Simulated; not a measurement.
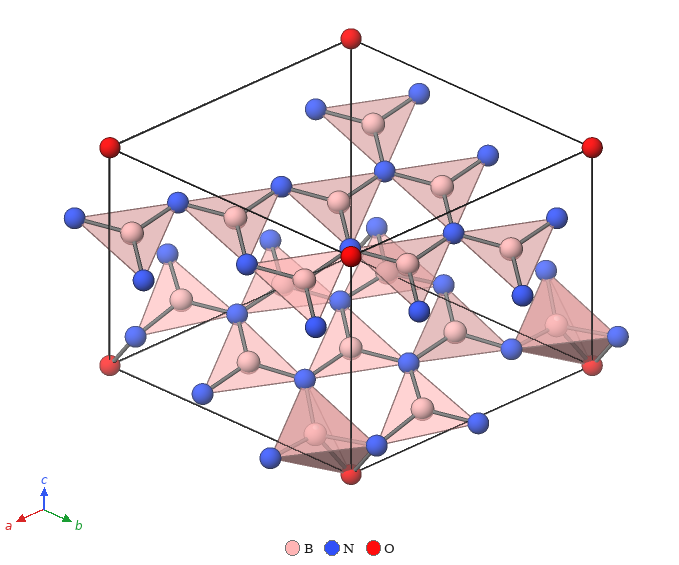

A polyhedral rendering, viewed along [111]. The edges of the simulation cell are marked. Some neighbours outside the box are added.

Cell constants: a = 6.65 Å, b = 6.65 Å, c = 8.34 Å, α = 90.00°, β = 90.00°, γ = 120.00°.

Pairs joined by sticks: B–N up to 1.80 Å, B–O up to 1.74 Å, N–O up to 1.59 Å (cut-off distances).

The composition is B₁₄N₁₄O.

Which atoms are bonded to O?

Answer. Each O has one B and one N in a bent arrangement (about 1.5 Å to B, 1.5 Å to N).

Describe the connectivity.

Answer. The contacts within bonding distance build BN and B7N7O layers parallel to (001).

Provenance: a structure listed in the Materials Project, repeated into a supercell with a point defect put in. Later steps of the study changed the cell or its atoms. The atoms were relaxed in a fixed cell with DFT PBE, scalar-relativistic, plane waves, PAW.

Timing: a run of the PBE relaxation behind this (29 atoms in its input) needed 28 s (wall time) on 4 threads of AMD EPYC 9R45 (Zen 5), with a peak memory of 1.1 GiB. The host was shared, and the program was a development build.
